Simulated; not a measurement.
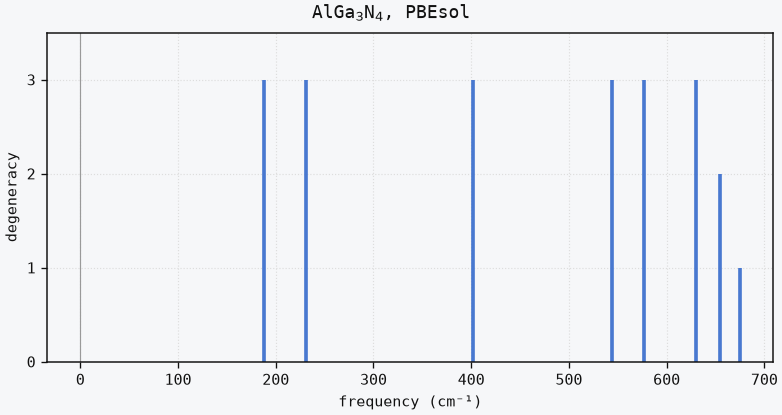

The picture above shows the zone-centre optical phonon frequencies (the three acoustic modes are left out) for AlGa₃N₄, space group P-43m (No. 215).

Cell as given: a = 4.497 Å, b = 4.497 Å, c = 4.497 Å, α = 90.00°, β = 90.00°, γ = 90.00°; 8 atoms.

Computed with an electronic-structure code: harmonic phonon frequencies at the zone centre with atoms at rest in the given cell, without the long-range term of polar modes, the three translations left out, imaginary frequencies are negative; plane waves with PAW datasets, Γ-centred k mesh. Level: PBEsol, no spin polarisation.

```csv
setting,value
wave cutoff,420 eV
k mesh,6×6×6
occupations,fixed
volume relative to the relaxed cell,1.02
phonon method,linear response
```

This calculation gives: highest mode 675.3 cm⁻¹ and lowest optical mode 188.0 cm⁻¹.

Now the cell is compressed by 3.0 % in volume, to 11.03 Å³/atom. Predict the effect.

The highest mode rises from 675.3 to 700.1 cm⁻¹ (+3.7 %) and the lowest optical mode hardly changes (188.0 and 188.6 cm⁻¹). The shift of the highest mode amounts to a Grüneisen parameter of 1.20.

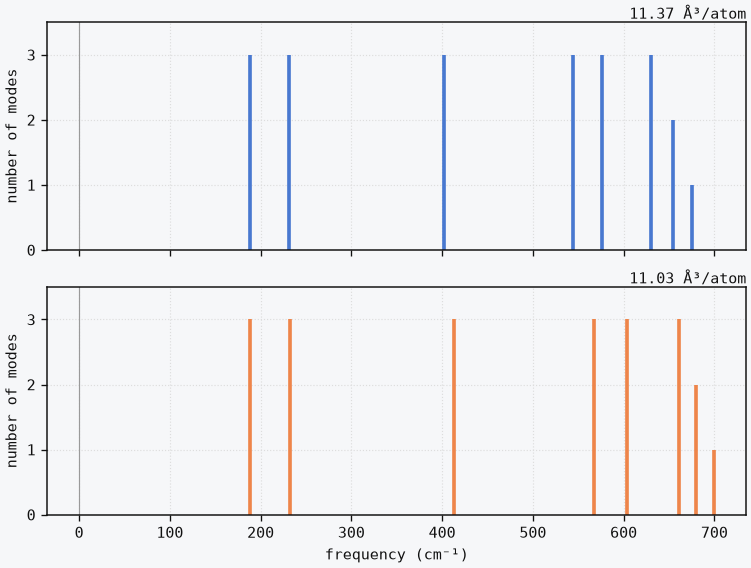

The two results together.

For both, limits of the calculation: response not fully shown to be converged on the k mesh.

Time and hardware: of two timed runs behind this (PBEsol phonon), the shorter needed 98 s of wall time and the longer 1.8 min, on 2 threads of Intel Xeon 6975P-C (Granite Rapids). Launch command: `dft run input.yaml --threads 2 --pin off --max-ram 6144MiB --backend cpu --events-out ev --progress --plain --runs-dir out`. The hosts were shared, so the times are rough. The program was a development build.
